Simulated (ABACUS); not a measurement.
# CdTe (P6_3mc) in ABACUS: equation of state

Aim: energy against volume of CdTe in PBEsol, for its equilibrium volume and stiffness.

Everything below comes from runs of ABACUS 3.10.1. Logs are shortened: lines on timing, memory, paths and dates and some standing lists are left out, and cuts for length are marked.

## 1. The structure

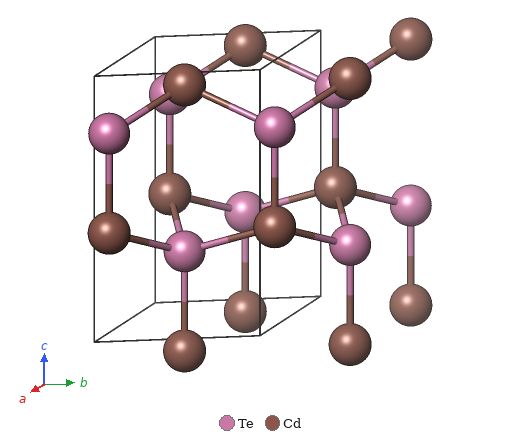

The structure, seen slightly off an axis (tellurium pink, cadmium brown).

Measurements of this composition are mostly on another form, of space group No. 216.

## 2. Equation of state, PBEsol, 33.21 Å³/atom (volume scaled by 0.94)

The input, INPUT:

```
INPUT_PARAMETERS
suffix              CdTe
calculation         scf
basis_type          pw
pseudo_dir          ./
symmetry            1
dft_functional      pbesol
ecutwfc             103
pseudo_rcut         7
nspin               1
nbands              44
ks_solver           dav
smearing_method     fd
smearing_sigma      0.00367493
scf_thr             1e-08
scf_nmax            100
mixing_type         broyden
mixing_beta         0.7
cal_force           1
cal_stress          1
kpar                4
```

The input, STRU:

```
ATOMIC_SPECIES
Te 127.6000 Te.upf
Cd 112.4140 Cd.upf

LATTICE_CONSTANT
1.8897261246

LATTICE_VECTORS
4.5386841422 0.0000000000 0.0000000000
-2.2693420711 3.9306157669 0.0000000000
0.0000000000 0.0000000000 7.4472369560

ATOMIC_POSITIONS
Direct

Te
0.0
2
0.6666666667 0.3333333333 0.8746354400 1 1 1
0.3333333333 0.6666666667 0.3746354400 1 1 1

Cd
0.0
2
0.6666666667 0.3333333333 0.5003645600 1 1 1
0.3333333333 0.6666666667 0.0003645600 1 1 1
```

The input, KPT:

```
K_POINTS
0
Gamma
7 7 4 0 0 0
```

Potentials or basis: PseudoDojo NC SR 0.4.1 PBEsol standard, plane waves.

Launch:

```bash
$ OMP_NUM_THREADS=1 mpirun -np 4 abacus > log
```

running log:

```text
ABACUS v3.10.1

               Atomic-orbital Based Ab-initio Computation at UStc

 ------------------------------------------------------------------------------------

 READING GENERAL INFORMATION
                           global_out_dir = OUT.CdTe/
                           global_in_card = INPUT
                               pseudo_dir = ./
                              orbital_dir =
                                    DSIZE = 4
                                    GSIZE = 1

 READING UNITCELL INFORMATION
                                    ntype = 2
                  lattice constant (Bohr) = 1.88973
              lattice constant (Angstrom) = 1

 READING ATOM TYPE 1
                               atom label = Te
                      L=0, number of zeta = 1
                      L=1, number of zeta = 1
                      L=2, number of zeta = 1
             number of atom for this type = 2

 READING ATOM TYPE 2
                               atom label = Cd
                      L=0, number of zeta = 1
                      L=1, number of zeta = 1
                      L=2, number of zeta = 1
             number of atom for this type = 2

                        TOTAL ATOM NUMBER = 4
DIRECT COORDINATES
    atom                   x                   y                   z     mag                  vx                  vy                  vz
taud_Te1            0.6666666667        0.3333333333        0.8746354400  0.0000        0.0000000000        0.0000000000        0.0000000000
taud_Te2            0.3333333333        0.6666666667        0.3746354400  0.0000        0.0000000000        0.0000000000        0.0000000000
taud_Cd1            0.6666666667        0.3333333333        0.5003645600  0.0000        0.0000000000        0.0000000000        0.0000000000
taud_Cd2            0.3333333333        0.6666666667        0.0003645600  0.0000        0.0000000000        0.0000000000        0.0000000000

                          Volume (Bohr^3) = 896.566
                             Volume (A^3) = 132.857

 Lattice vectors: (Cartesian coordinate: in unit of a_0)
             +4.53868                  +0                  +0
             -2.26934            +3.93062                  +0
                   +0                  +0            +7.44724
 Reciprocal vectors: (Cartesian coordinate: in unit of 2 pi/a_0)
            +0.220328           +0.127207                  -0
                   -0           +0.254413                  -0
                   +0                  -0           +0.134278
 The esolver type has been set to : ksdft_pw

                PAO radial cut off (Bohr) = 7

 Read in pseudopotential file is Te.upf
                     pseudopotential type = NC
          exchange-correlation functional = PBESOL
                 nonlocal core correction = 1
                        valence electrons = 16
                                     lmax = 2
                           number of zeta = 3
                     number of projectors = 6
                           L of projector = 0
[... 5 lines left out ...]
                PAO radial cut off (Bohr) = 7

 Read in pseudopotential file is Cd.upf
                     pseudopotential type = NC
          exchange-correlation functional = PBESOL
                 nonlocal core correction = 1
                        valence electrons = 20
                                     lmax = 2
                           number of zeta = 4
                     number of projectors = 6
                           L of projector = 0
                           L of projector = 0
                           L of projector = 1
                           L of projector = 1
                           L of projector = 2
                           L of projector = 2
     initial pseudo atomic orbital number = 38

 SETUP THE ELECTRONS NUMBER
            electron number of element Te = 16
      total electron number of element Te = 32
            electron number of element Cd = 20
      total electron number of element Cd = 40
            AUTOSET number of electrons:  = 72
                           occupied bands = 36
                                   NBANDS = 44
                                   NLOCAL = 36

%%%%%%%%%%%%%%%%%%%%%%%%%%%%%%%%%%%%%%%%%%%%%%%%%%%%%%%%%%%%%%%%%%%%%%%%%%%%%%%%%%%%%%%%%%%%%%%%%%%%%%%%%%
 Warning: the number of valence electrons in pseudopotential > 6 for Te: [Kr] 4d10 5s2 5p4
 Warning: the number of valence electrons in pseudopotential > 12 for Cd: [Kr] 4d10 5s2
 Pseudopotentials with additional electrons can yield (more) accurate outcomes, but may be less efficient.
 If you're confident that your chosen pseudopotential is appropriate, you can safely ignore this warning.
%%%%%%%%%%%%%%%%%%%%%%%%%%%%%%%%%%%%%%%%%%%%%%%%%%%%%%%%%%%%%%%%%%%%%%%%%%%%%%%%%%%%%%%%%%%%%%%%%%%%%%%%%%

 SETUP THE PLANE WAVE BASIS
 energy cutoff for charge/potential (unit:Ry) = 412
            fft grid for charge/potential = [ 60, 60, 96 ]
                        fft grid division = [ 1, 1, 1 ]
        big fft grid for charge/potential = [ 60, 60, 96 ]
                                     nbxx = 345600
                                     nrxx = 345600

 SETUP PLANE WAVES FOR CHARGE/POTENTIAL
                    number of plane waves = 126511
                         number of sticks = 2077

 PARALLEL PW FOR CHARGE/POTENTIAL
     PROC   COLUMNS(POT)             PW
        1           2077         126511
 --------------- sum -------------------
        1           2077         126511
                            number of |g| = 5364
                                  max |g| = 37.2635
                                  min |g| = 0

----------- Double Check Mixing Parameters Begin ------------
mixing_type: broyden
mixing_beta: 0.7
mixing_gg0: 1
mixing_gg0_min: 0.1
[... 22 lines left out ...]
                                  BRAVAIS = HEXAGONAL CELL
                       LATTICE CONSTANT A = 4.53868
                                C/A RATIO = 1.64084
Original cell was already a primitive cell.
                        ROTATION MATRICES = 24
              PURE POINT GROUP OPERATIONS = 6
                   SPACE GROUP OPERATIONS = 12
                                       C2 = 0
                                       C3 = 2
                                       C4 = 0
                                       C6 = 0
                                       S1 = 3
                                       S3 = 0
                                       S4 = 0
                                       S6 = 0
                              POINT GROUP = C_3v
                                       C2 = 1
                                       C3 = 2
                                       C4 = 0
                                       C6 = 2
                                       S1 = 6
                                       S3 = 0
                                       S4 = 0
                                       S6 = 0
               POINT GROUP IN SPACE GROUP = C_6v

 SETUP K-POINTS
                                    nspin = 1
                   Input type of k points = Monkhorst-Pack(Gamma)
                                   nkstot = 196
                       right hand lattice = 1
(for reciprocal lattice: )
                             BRAVAIS TYPE = 4
                     BRAVAIS LATTICE NAME = 04. Hexagonal cell
                                    ibrav = 4
                       right hand lattice = 1
(for k-lattice: )
                             BRAVAIS TYPE = 4
                     BRAVAIS LATTICE NAME = 04. Hexagonal cell
                                    ibrav = 4
                       right hand lattice = 1
                        ROTATION MATRICES = 24
                               nkstot_ibz = 24
K-POINTS REDUCTION ACCORDING TO SYMMETRY
     IBZ    DIRECT_X    DIRECT_Y    DIRECT_Z  WEIGHT  ibz2bz
       1  0.00000000  0.00000000  0.00000000  0.0051       0
       2 -0.14285714  0.14285714  0.00000000  0.0306       1
       3 -0.28571429  0.28571429  0.00000000  0.0306       2
       4 -0.42857143  0.42857143  0.00000000  0.0306       3
       5 -0.14285714  0.28571429  0.00000000  0.0306       8
       6 -0.28571429  0.42857143  0.00000000  0.0612       9
[... 16 lines left out ...]
      23  0.42857143  0.42857143  0.50000000  0.0306     108
      24  0.42857143  0.28571429  0.50000000  0.0306     114

                               nkstot now = 24
[... K-POINTS DIRECT COORDINATES: 24 rows ...]

           k-point number in this process = 6
       minimum distributed K point number = 6
[... stars of the k points ...]

[... K-POINTS CARTESIAN COORDINATES: 6 rows ...]

[... K-POINTS DIRECT COORDINATES: 6 rows ...]

 SETUP PLANE WAVES FOR WAVE FUNCTIONS
     energy cutoff for wavefunc (unit:Ry) = 103
              fft grid for wave functions = [ 60, 60, 96 ]
                    number of plane waves = 17609
                         number of sticks = 559

 PARALLEL PW FOR WAVE FUNCTIONS
     PROC   COLUMNS(POT)             PW
        1            559          17609
 --------------- sum -------------------
        1            559          17609

 SETUP NONLOCAL PSEUDOPOTENTIALS IN PLANE WAVE BASIS
 Te non-local projectors:
 projector 1 L=0
 projector 2 L=0
 projector 3 L=1
 projector 4 L=1
 projector 5 L=2
 projector 6 L=2
 Cd non-local projectors:
 projector 1 L=0
 projector 2 L=0
 projector 3 L=1
 projector 4 L=1
 projector 5 L=2
 projector 6 L=2
      TOTAL NUMBER OF NONLOCAL PROJECTORS = 72

 Init Non-Local PseudoPotential table :
 Init Non-Local-Pseudopotential done.

                                     npwx = 15848

 Make real space PAO into reciprocal space.
       max mesh points in Pseudopotential = 701
     dq(describe PAO in reciprocal space) = 0.01
                                    max q = 1222

 number of pseudo atomic orbitals for Te is 3
WARNING: norm of atomic wavefunction # 2 of atomic type Te is 0.999977, renormalized
WARNING: norm of atomic wavefunction # 3 of atomic type Te is 0.99875, renormalized

 number of pseudo atomic orbitals for Cd is 4
WARNING: norm of atomic wavefunction # 3 of atomic type Cd is 0.999996, renormalized
WARNING: norm of atomic wavefunction # 4 of atomic type Cd is 0.997645, renormalized

 -------------------------------------------
 SELF-CONSISTENT
 -------------------------------------------

                                 init_chg = atomic

 PW ALGORITHM --------------- ION=   1  ELEC=   1--------------------------------

 Notice: Threshold on eigenvalues was too large.
 hsover_error=0.72 > DRHO=0.104807
 Origin diag ethr = 0.01
 New diag ethr = 0.000145565

 Density error is 0.105879101579
                          Error Threshold = 0.00014556507824
----------------------------------------------------------
     Energy           Rydberg                 eV
----------------------------------------------------------
 E_KohnSham     -1119.6284392174     -15233.3264162029
 E_Harris       -1124.3093769347     -15297.0138411417
 E_Fermi        0.6018961744         8.1892175765
----------------------------------------------------------
[... 63 lines left out ...]
 Density error is 8.80021174352e-09
                          Error Threshold = 1.50893245236e-10
----------------------------------------------------------
     Energy           Rydberg                 eV
----------------------------------------------------------
 E_KohnSham     -1119.6590965464     -15233.7435305637
 E_KS(sigma->0) -1119.6590962996     -15233.7435272055
 E_Harris       -1119.6575831572     -15233.7229398462
 E_band         -114.2937814631      -1555.0466738647
 E_one_elec     -723.9740358104      -9850.1720910778
 E_Hartree      376.9307272672       5128.4056421178
 E_xc           -193.7880835195      -2636.6221403644
 E_Ewald        -578.8277039901      -7875.3549345228
 E_entropy(-TS) -0.0000004937        -0.0000067165
 E_descf        0.0000000000         0.0000000000
 E_exx          0.0000000000         0.0000000000
 E_Fermi        0.6090312836         8.2862957177
----------------------------------------------------------

 charge density convergence is achieved
 final etot is -15233.743531 eV
 EFERMI = 8.2862957177 eV

 STATE ENERGY(eV) AND OCCUPATIONS    NSPIN == 1
 1/6 kpoint (Cartesian) = 0.0000 0.0000 0.0000 (15831 pws)
       1       -94.2361      0.0102041
       2       -94.2361      0.0102041
       3       -55.3255      0.0102041
       4       -55.3255      0.0102041
       5       -55.3255      0.0102041
       6       -55.3255      0.0102041
[... 266 lines left out ...]
      43        14.5925    2.05456e-56
      44        14.9633    1.23621e-59

------------------------------------------------------------------------------------------
 TOTAL-FORCE (eV/Angstrom)
------------------------------------------------------------------------------------------
                       Te1         0.0000000000         0.0000000000        -0.0039404756
                       Te2         0.0000000000         0.0000000000        -0.0039404756
                       Cd1         0.0000000000         0.0000000000         0.0039404756
                       Cd2         0.0000000000         0.0000000000         0.0039404756
------------------------------------------------------------------------------------------

----------------------------------------------------------------
 TOTAL-STRESS (KBAR)
----------------------------------------------------------------
        13.2215813393        -0.0000000000         0.0000000000
         0.0000000000        13.2215813393         0.0000000000
        -0.0000000000         0.0000000000        13.0966499451
----------------------------------------------------------------
 TOTAL-PRESSURE: 13.179938 KBAR

 --------------------------------------------
 !FINAL_ETOT_IS -15233.7435305636990961 eV
 --------------------------------------------
```

It took 92 s on 4 MPI ranks of Intel Xeon 6975P-C (Granite Rapids), shared host; peak memory 1.5 GiB.

Results:

```yaml
Free_energy: -15233.7435 eV
Pressure: 1.3 GPa
Largest_force: 0.004 eV/Å
Band_gap_on_the_k_mesh: 0.77 eV, direct
```

Caveat: spin-orbit coupling is left out, which moves the levels of the heavy elements.

(Part 1 of 2 ends here.)
